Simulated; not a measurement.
System: TaTi, space group Cmmm (No. 65).

Structure:
```xyz
2
Lattice="1.6329 -2.2975 0.0000 1.6329 2.2975 0.0000 0.0000 0.0000 4.6841" Properties=species:S:1:pos:R:3 pbc="T T T"
Ti    1.6329    0.0000    2.3421
Ta    0.0000    0.0000    0.0000
```

Method: homogeneous strain of a crystal along one Voigt pattern with engineering shear, fractional coordinates fixed, by plane-wave density functional theory with PAW datasets, free energies less that of the undisturbed cell; scalar-relativistic. Level: PBEsol, no spin polarisation.

- wave cutoff: 420 eV
- k mesh: 18×18×10
- occupations: Gaussian
- smearing width: 0.15 eV
- k shift: (0, 0, 0) (mesh steps)
- start: as given
- strain pattern: (0, 1, 0, 0, 0, 0) (xx yy zz yz xz xy with engineering shear)

Describe the result: the energy change and tensile stress summed over the strain pattern against strain. The strain takes the values −0.1500, −0.0750, 0.0000, 0.0375, 0.1125, 0.1500.

The energy rises on both sides of the starting structure, which is therefore the lowest of these points. The energy change is 262 meV/atom at strain −0.1500 and 260 meV/atom at 0.1500; the lowest computed point is at strain 0.0000 (0 meV/atom), and no other minimum shows among the points. The tensile stress summed over the strain pattern rises from −38.8 GPa at strain −0.1500 to 24.2 GPa at 0.1500, and changes sign near −0.015.

| strain | energy change (meV/atom) | tensile stress summed over the strain pattern (GPa) |
| --- | --- | --- |
| −0.1500 | 262 | −38.8 |
| −0.0750 | 45 | −15.2 |
| 0.0000 | 0 | 3.7 |
| 0.0375 | 31 | 11.2 |
| 0.1125 | 167 | 21.0 |
| 0.1500 | 260 | 24.2 |

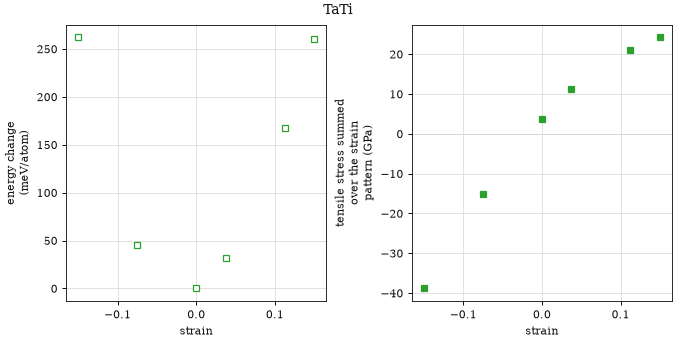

Note: no spin polarisation, a magnetic state may lie lower; reference crystal is not relaxed.

Run times: 6 of the runs behind this (PBEsol single point; inputs of 2 atoms) needed 24 to 34 s of wall time each (median 29 s), on one thread (processor not recorded). The program was a development build.
